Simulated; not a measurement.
CsIO₃ (space group R3m, No. 160). Coordinates: a calculation's input that goes back to an entry of the Crystallography Open Database (an earlier step may have relaxed or displaced it).

Space group R3m:H (No. 160). a = 6.605 Å, b = 6.605 Å, c = 8.087 Å, α = 90.00°, β = 90.00°, γ = 120.00°

| atom | site | symmetry | x | y | z |
| --- | --- | --- | --- | --- | --- |
| Cs | 3a | 3m | 0.6667 | 0.3333 | 0.6452 |
| I | 3a | 3m | 0.6667 | 0.3333 | 0.1366 |
| O | 9b | .m | 0.8044 | 0.1956 | 0.0073 |

Describe how the polyhedra about I are linked (bonds: I–O below 2.1 Å).

I: IO3 trigonal pyramid. The trigonal pyramids are isolated from each other. Their corner atoms also have Cs as close neighbours (those links are not drawn).

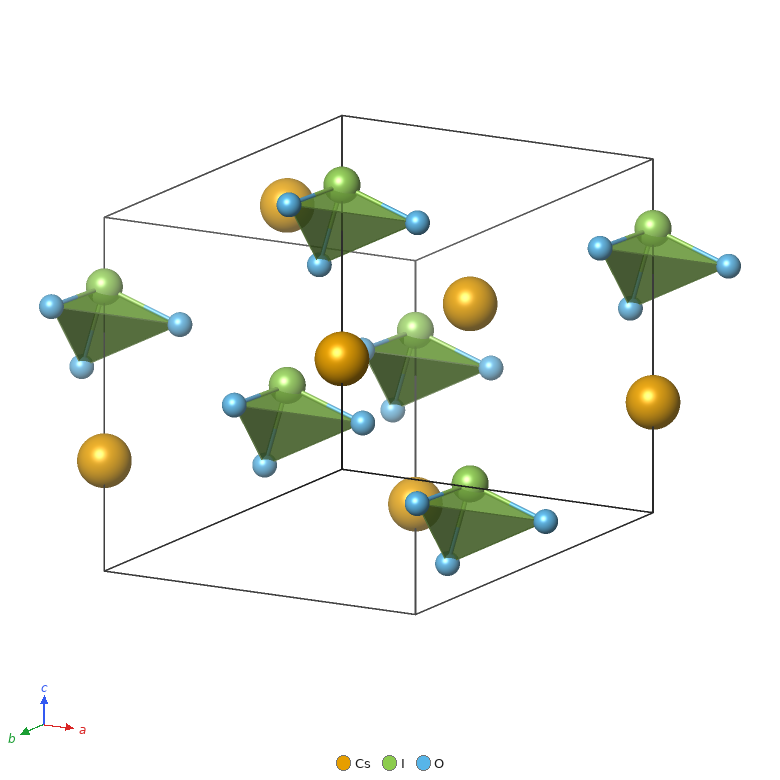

Polyhedra are drawn about I (bonds: I–O below 2.1 Å); other atoms are plain spheres.

Timing: the PBE single point behind this (5 atoms in its input) took 15 s on one thread (processor not recorded). The program was a development build.
